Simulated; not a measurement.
# Ti: one change and its effect

System: Ti (Im-3m, 1 atom in the cell).
Method of the first run: DFT PBEsol, scalar-relativistic, plane waves, PAW, no spin polarisation.

The structure derives from an entry of the Crystallography Open Database. Text and figures count atoms from 1; the logs count them from 0 in places.

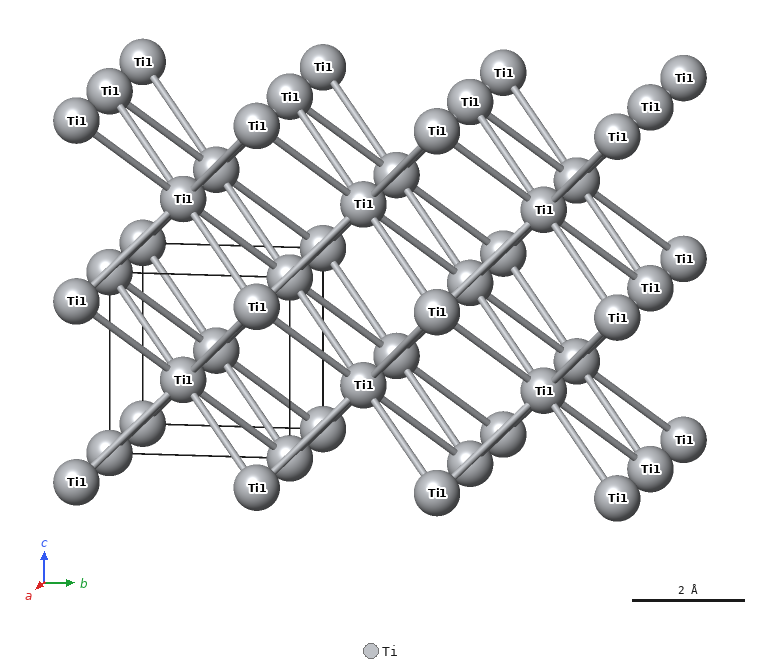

Fig. 1: The structure (ball-and-stick view of the cell 2 times as large as that of the calculation, set on its symmetry axes, repeated 2 × 3 × 2, seen slightly off an axis; atoms are numbered from 1 in the order of the input). An atom can appear more than once, as a periodic image.

### Input file, the first run
```yaml
crystal:
  lattice:
    - [-1.641, 1.641, 1.641]
    - [1.641, -1.641, 1.641]
    - [1.641, 1.641, -1.641]
  atoms:
    - { symbol: Ti, position: [0.0, 0.0, 0.0] }
basis:
  ecutwfc: 420
kpoints:
  mp_grid: { grid: [22, 22, 22] }
hamiltonian:
  xc: pbesol
scf:
  occupations: { method: gaussian, width: 0.15 }
output:
  forces: true
  stress: true
  eigenvalues: true
```

Launched with:
```bash
dft run input.yaml --threads 1 --pin off --max-ram 2560MiB --backend cpu --events-out ev --progress --plain --runs-dir out
```

Hardware: 1 thread of Arm Neoverse V1, 24 GiB of memory available, shared host.

### Output, shortened to warnings, some set-up lines, iterations and results (the first run)
```
Basis set: ecut = 420 eV, 369 PW (Γ), exchange–correlation on 40×40×40 points (8 copies of the dense FFT grid, shifted against one another)
Symmetry: 48 space group operations
k-points: 328 of 10648
Initial density: superposition of atomic densities (neutral atoms: chi_scale 0, normalization atom), corrected by the library's trained network
[...]
SCF iter   1: F=—  HF=-2473.781032 eV  |F-HF|=—  |Δ(HF+E_count)|=         —  Δρ=4.84e-3  dr2=2.38e-3  ethr=1.77e-3  ⟨swp⟩=4.4  Hψ=17188  notcnv=0
SCF iter   2: F=—  HF=-2473.780110 eV  |F-HF|=—  |Δ(HF+E_count)|=   9.22e-4  Δρ=1.45e-3  dr2=3.49e-4  ethr=1.98e-5  ⟨swp⟩=2.3  Hψ=7926  notcnv=0
SCF iter   3: F=—  HF=-2473.780048 eV  |F-HF|=—  |Δ(HF+E_count)|=   6.12e-5  Δρ=7.94e-4  dr2=4.95e-5  ethr=2.91e-6  ⟨swp⟩=2.2  Hψ=4335  notcnv=0  defer=2
SCF iter   4: F=—  HF=-2473.780051 eV  |F-HF|=—  |Δ(HF+E_count)|=   2.58e-6  Δρ=1.57e-4  dr2=1.97e-6  ethr=4.13e-7  ⟨swp⟩=1.0  Hψ=3264  notcnv=0  defer=2
SCF iter   5: F=-2473.780051 eV  HF=-2473.780051 eV  |F-HF|=4.60e-10  |Δ(HF+E_count)|=   1.76e-7  Δρ=1.34e-5  dr2=1.33e-8  ethr=1.64e-8  ⟨swp⟩=1.0  Hψ=3264  notcnv=0  defer=2
SCF iter   6: F=-2473.780051 eV  HF=-2473.780051 eV  |F-HF|=8.64e-12  |Δ(HF+E_count)|=   1.06e-9  Δρ=7.49e-7  dr2=3.63e-11  ethr=1.11e-10  ⟨swp⟩=1.3  Hψ=10062  notcnv=0
SCF 1 converged in 6 iterations: F = -2473.780051 eV  dr2 = 3.63e-11
SCF converged after 6 iterations
Free energy (F): -2473.780051 eV
Harris-Foulkes:  -2473.780051 eV  (|F-HF|=8.64e-12)
Internal energy: -2473.753338 eV  (E = F + TS)
E sigma→0 (E₀):  -2473.766695 eV
Entropy (-TS):   -0.026713 eV (-26.713 meV/atom)
Fermi energy:    12.726930 eV
--- Per-component energies (eV) ---
  E_band       = -160.477053
  E_kinetic    = 271.845623
  E_local      = -823.380427  (includes V_loc(G=0)·N_el)
  E_nonlocal   = 9.645398
  E_hartree    = 336.534832
  E_xc         = -96.370293
  E_vxc        = -121.066369  (∫ρ·V_xc dr)
  E_paw        = -1022.544465  (= ΣΔE_a)
  E_vpaw       = -170.590994  (= ΣTr[D̂ρ^β])
  E_aug_tail   = 0.000115  (compensation charges beyond the density's cutoff)
  E_ewald      = -1149.623506
  E_core_change = 0.139384  (= ΣΔE_core)
  E_smearing   = -0.026713  (= −TS)
  E_closure    = -0.000000  (closes the sum)
  Σ components = -2473.780051   (vs F -2473.780051, Δ=0.00e0)
--- Forces (eV/Å), atoms counted from 1 ---
  atom   1  Ti    -0.00000000    -0.00000000    -0.00000000
  max |Σ_I F_I| component: 1.64e-32 eV/Å
--- Stress (GPa, compression-positive) ---
       -6.663490       0.000000       0.000000
        0.000000      -6.663490       0.000000
        0.000000      -0.000000      -6.663490
  P = ⅓ Tr σ = -6.6635 GPa (-66.635 kbar)
```

The input of the second run differs as follows (lines with − go, lines with + come):
```diff
-  mp_grid: { grid: [22, 22, 22] }
+  mp_grid: { grid: [20, 20, 20] }
```

Predict how the results change.

The free energy of the second run is 0.09 meV per atom higher, which measures how much it depends on this numerical setting. The number of SCF iterations is the same. The irreducible k-points go from 328 to 256.

### Output, shortened to warnings, some set-up lines, iterations and results (the second run)
```
Basis set: ecut = 420 eV, 369 PW (Γ), exchange–correlation on 40×40×40 points (8 copies of the dense FFT grid, shifted against one another)
Symmetry: 48 space group operations
k-points: 256 of 8000
Initial density: superposition of atomic densities (neutral atoms: chi_scale 0, normalization atom), corrected by the library's trained network
[...]
SCF iter   1: F=—  HF=-2473.780949 eV  |F-HF|=—  |Δ(HF+E_count)|=         —  Δρ=4.86e-3  dr2=2.41e-3  ethr=1.77e-3  ⟨swp⟩=4.4  Hψ=13387  notcnv=0
SCF iter   2: F=—  HF=-2473.780028 eV  |F-HF|=—  |Δ(HF+E_count)|=   9.21e-4  Δρ=1.45e-3  dr2=3.56e-4  ethr=2.01e-5  ⟨swp⟩=2.3  Hψ=6191  notcnv=0
SCF iter   3: F=—  HF=-2473.779963 eV  |F-HF|=—  |Δ(HF+E_count)|=   6.43e-5  Δρ=7.95e-4  dr2=4.93e-5  ethr=2.96e-6  ⟨swp⟩=2.2  Hψ=3391  notcnv=0  defer=2
SCF iter   4: F=—  HF=-2473.779965 eV  |F-HF|=—  |Δ(HF+E_count)|=   1.96e-6  Δρ=1.50e-4  dr2=1.79e-6  ethr=4.11e-7  ⟨swp⟩=1.0  Hψ=2546  notcnv=0  defer=2
SCF iter   5: F=-2473.779965 eV  HF=-2473.779965 eV  |F-HF|=6.96e-10  |Δ(HF+E_count)|=   1.71e-7  Δρ=1.19e-5  dr2=1.05e-8  ethr=1.49e-8  ⟨swp⟩=1.0  Hψ=2546  notcnv=0  defer=2
SCF iter   6: F=-2473.779965 eV  HF=-2473.779965 eV  |F-HF|=1.05e-11  |Δ(HF+E_count)|=  7.95e-10  Δρ=6.44e-7  dr2=2.34e-11  ethr=8.71e-11  ⟨swp⟩=1.3  Hψ=7891  notcnv=0
SCF 1 converged in 6 iterations: F = -2473.779965 eV  dr2 = 2.34e-11
SCF converged after 6 iterations
Free energy (F): -2473.779965 eV
Harris-Foulkes:  -2473.779965 eV  (|F-HF|=1.05e-11)
Internal energy: -2473.752948 eV  (E = F + TS)
E sigma→0 (E₀):  -2473.766457 eV
Entropy (-TS):   -0.027017 eV (-27.017 meV/atom)
Fermi energy:    12.726579 eV
--- Per-component energies (eV) ---
  E_band       = -160.481546
  E_kinetic    = 271.844050
  E_local      = -823.372113  (includes V_loc(G=0)·N_el)
  E_nonlocal   = 9.643797
  E_hartree    = 336.528981
  E_xc         = -96.370184
  E_vxc        = -121.066205  (∫ρ·V_xc dr)
  E_paw        = -1022.543472  (= ΣΔE_a)
  E_vpaw       = -170.589117  (= ΣTr[D̂ρ^β])
  E_aug_tail   = 0.000115  (compensation charges beyond the density's cutoff)
  E_ewald      = -1149.623506
  E_core_change = 0.139384  (= ΣΔE_core)
  E_smearing   = -0.027017  (= −TS)
  E_closure    = 0.000000  (closes the sum)
  Σ components = -2473.779965   (vs F -2473.779965, Δ=0.00e0)
--- Forces (eV/Å), atoms counted from 1 ---
  atom   1  Ti    -0.00000000     0.00000000    -0.00000000
  max |Σ_I F_I| component: 3.49e-32 eV/Å
--- Stress (GPa, compression-positive) ---
       -6.651498      -0.000000      -0.000000
       -0.000000      -6.651498      -0.000000
       -0.000000      -0.000000      -6.651498
  P = ⅓ Tr σ = -6.6515 GPa (-66.515 kbar)
```

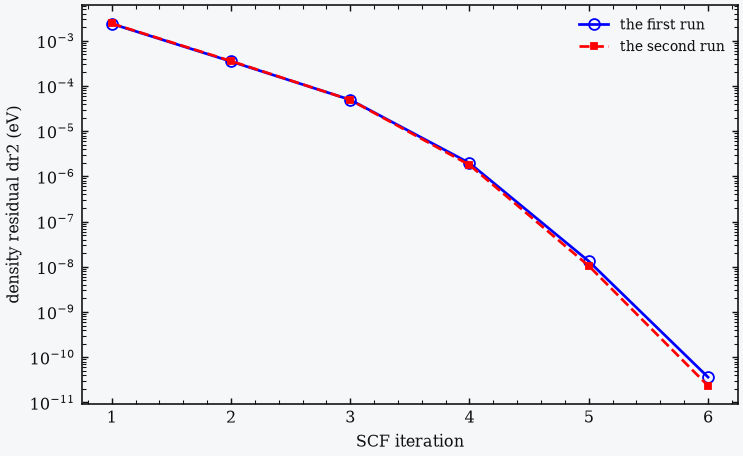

Fig. 2: Convergence of the two runs: density residual dr2 against the SCF iteration. The first run takes 6 iterations in all, and the second run takes 6.

### The two runs side by side

```csv
quantity,the first run,the second run
outcome,converged,converged
free energy per atom (eV),−2473.7801,−2473.7800
"energy per atom, smearing taken to zero (eV)",−2473.7667,−2473.7665
gap on the mesh (eV),0.00,0.00
pressure (GPa),−6.66,−6.65
largest force (eV/Å),0.000,0.000
SCF iterations,6,6
irreducible k-points,328,256
plane waves at Γ,369,369
wall time (shared host),3.2 s,2.5 s
```

For both runs: The cell is under a tension of 6.7 GPa at this level, so it is not at its volume of zero pressure.
